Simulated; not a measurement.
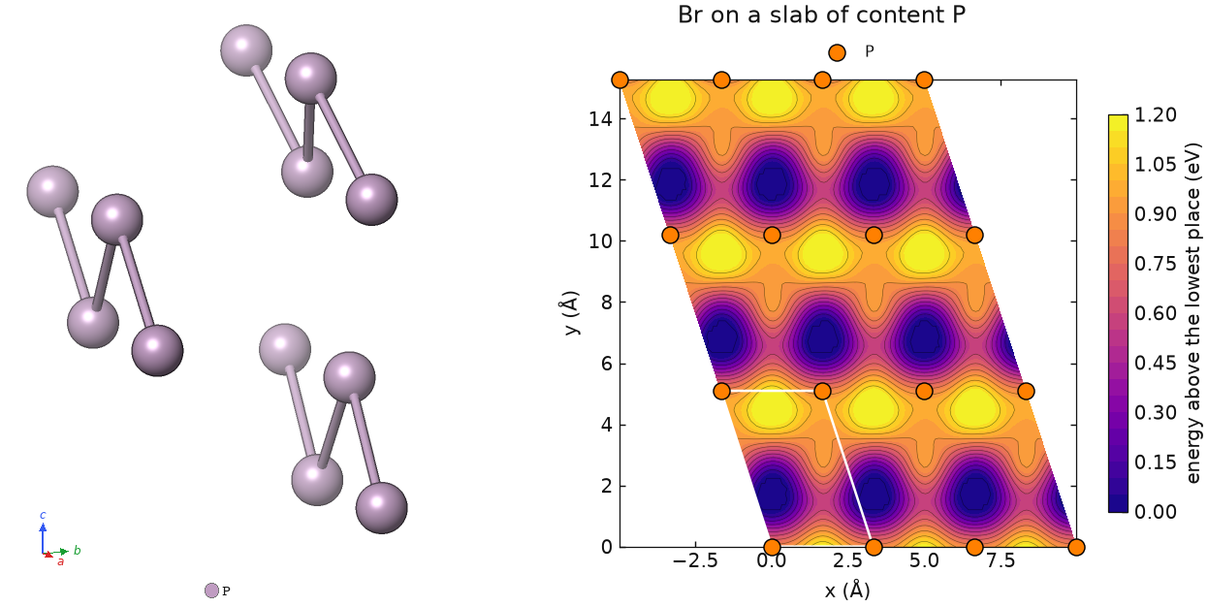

Method: energy and height of an adatom over a grid of places on the top face of the given rigid slab, only its height relaxed, places count in fractions of the surface's own cell from its highest atom, energies count from the lowest place, plane waves with PAW datasets, Γ-centred k mesh. Level: PBE with D3(BJ), no spin polarisation.

```
       setting             value
   wave cutoff            420 eV
        k mesh             5×6×1
   occupations          Gaussian
smearing width            0.1 eV
      boundary  dipole corrected
  surface cell            (2, 1)
```

Structure:
```yaml
crystal:
  lattice:
    - [6.64500, 0.00000, 0.00000]
    - [-1.66130, 5.09580, 0.00000]
    - [0.00000, 0.00000, 22.65110]
  atoms:
    - { symbol: P, position: [0.44681, 0.78724, 0.37526] }
    - { symbol: P, position: [0.94681, 0.78724, 0.37526] }
    - { symbol: P, position: [0.19681, 0.78724, 0.44078] }
    - { symbol: P, position: [0.69681, 0.78724, 0.44078] }
    - { symbol: P, position: [0.30319, 0.21276, 0.46724] }
    - { symbol: P, position: [0.80319, 0.21276, 0.46724] }
    - { symbol: P, position: [0.04792, 0.19180, 0.53309] }
    - { symbol: P, position: [0.54792, 0.19180, 0.53309] }
    - { symbol: P, position: [0.43971, 0.76199, 0.54870] }
    - { symbol: P, position: [0.93971, 0.76199, 0.54870] }
    - { symbol: P, position: [0.17117, 0.68867, 0.60941] }
    - { symbol: P, position: [0.67117, 0.68867, 0.60941] }
```

Energy of the adatom over the surface cell, seen from above for Br on a slab of content P. The map is interpolated from a 4×4 grid and repeated; circles mark the atoms within 1 Å of the top, the white lines the surface cell, whose origin is the highest atom. The clean slab (repeated in the plane, vacuum cut away) is drawn beside the plot.

The lowest grid place is (0.25, 0.25) in fractions of the surface cell, with the adatom 1.81 Å high, and (0, 0.25) is as low within 0.02 eV; the highest is (0.5, 0), 1.18 eV above it, at a height of 2.17 Å. On top of the highest surface atom it lies 0.85 eV above the lowest place. The adsorption energy at the lowest place is −2.45 eV, counted from the clean slab and the free adsorbate.

Caveats: no spin polarisation, a magnetic state may lie lower; xc potential rough in thin density.

Timing: 17 timed runs behind this (PBE+D3(BJ) relaxation; inputs of 12 to 13 atoms) took 42 s to 2.8 min of wall time each (median 75 s), on 2 to 4 threads of Intel Xeon 6975P-C (Granite Rapids) or Intel Xeon Platinum 8375C (Ice Lake). Launch command of the longest: `dft run input.yaml --threads 2 --pin off --max-ram 5120MiB --backend cpu --events-out ev --progress --plain --runs-dir out`. The hosts were shared, and the program was a development build.
